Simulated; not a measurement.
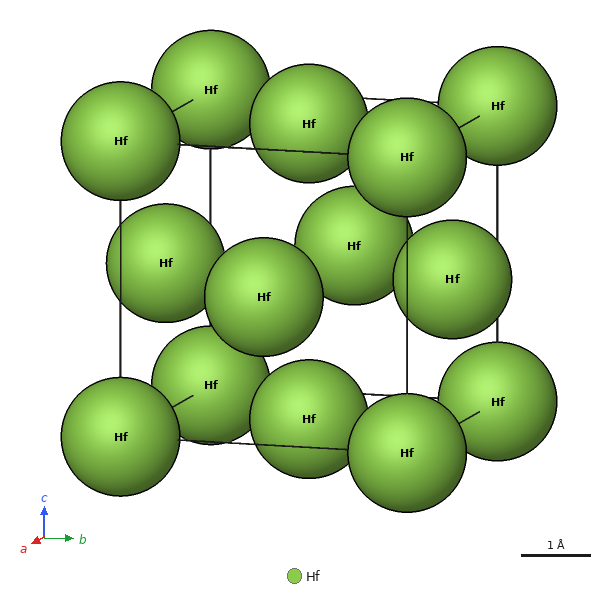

Spheres-only representation of a periodic structure, projected slightly off an axis. The lines enclose the conventional unit cell; boundary atoms appear with their images.

State composition, symmetry and coordination.

The element is hafnium. The symmetry is that of Fm-3m (No. 225), on a face-centred cubic lattice. The arrangement is known as face-centred cubic (Cu type). The cell holds four atoms. The Hf atoms are each bonded to twelve Hf in a cuboctahedral arrangement at about 3.1 Å.

The initial geometry was a structure as deposited in the Crystallography Open Database. The cell was then strained or its atoms displaced on purpose. It was the input of a calculation with the program.

At this level of theory the cell isn't at rest (compressed, at 8 GPa), so its distances can differ from those at equilibrium, the more so the softer the solid.

A run of the calculation behind this needed 12 s on one thread of Arm Neoverse V1, with a peak memory of 0.29 GiB. The host was shared, so the time is rough. The program was a development build.
